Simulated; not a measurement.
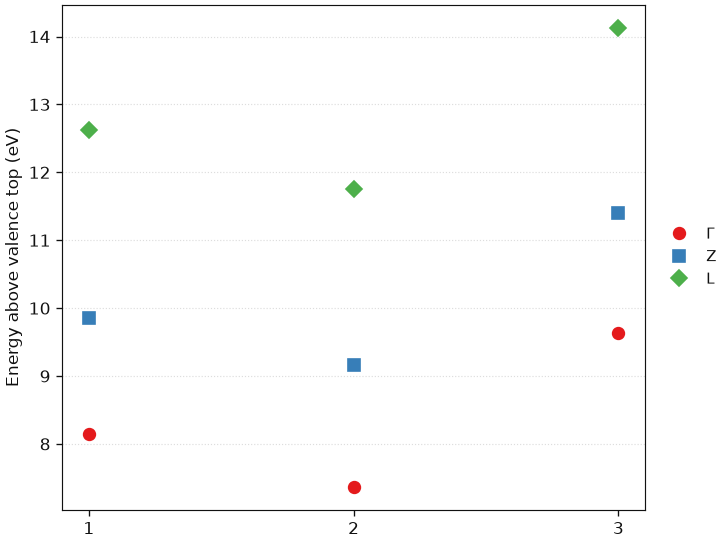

Lowest conduction level at each named k point, counted from the valence-band top at Z, by several methods on one cell of NaHF2, space group R-3m (No. 166), 4 atoms in the primitive cell, relaxed with r2SCAN+rVV10, then under −5.29 % epitaxial xy strain; a = 3.216 Å, c = 14.155 Å (hexagonal axes). All runs are without spin-orbit coupling and carry no moments. Points keep the names that they have in the unstrained cell. The names follow the standardised cell of this lattice; in reduced coordinates of the cell that was run, Z is (0.5, 0.5, 0.5) and L is (0.5, 0, 0). The cell is at 6 GPa in PBE.

### Which column is which method? They are r2SCAN, HSE06 and PBE.

1 is r2SCAN; 2 is PBE; 3 is HSE06.

| method | program | Γ (eV) | Z (eV) | L (eV) |
| --- | --- | --- | --- | --- |
| PBE | unnamed code | 7.37 | 9.16 | 11.75 |
| r2SCAN | unnamed code | 8.14 | 9.85 | 12.62 |
| HSE06 | unnamed code | 9.63 | 11.40 | 14.13 |

### Does HSE06 shift these levels rigidly from PBE?

The shifts are +2.26 eV at Γ, +2.24 eV at Z and +2.38 eV at L, and at points that aren't plotted +2.31 eV (F): over the named points that both runs hold, a spread of 0.14 eV on a mean of 2.30 eV, so one shift describes them well.

Settings. PBE: built-in PAW set, 8×8×8 k mesh, 420 eV cutoff, Fermi-Dirac smearing of 0.02 eV. r2SCAN: built-in PAW set, 8×8×8 k mesh, 500 eV cutoff, fixed occupations. HSE06: built-in PAW set, 6×6×6 k mesh, 420 eV cutoff, fixed occupations.

LDA, GGA and most meta-GGA functionals understate gaps. r2SCAN and HSE06: the PAW data sets were made with another functional. The names follow the standardised cell of this lattice; in reduced coordinates of the cell that was run, F is (0.5, 0, 0.5).

Wall time of the runs with 4 atoms in the input: PBE single point, 0.94 s; r2SCAN single point, 2 s; HSE06 single point, 32 s. They ran on 4 threads of Arm Neoverse V1. Launch command: `dft run input.yaml --threads 4 --pin off --max-ram 4608MiB --backend cpu --events-out ev --progress --plain --runs-dir out`. This isn't a like-for-like benchmark. The hosts were shared, so the times are rough. The program was a development build.
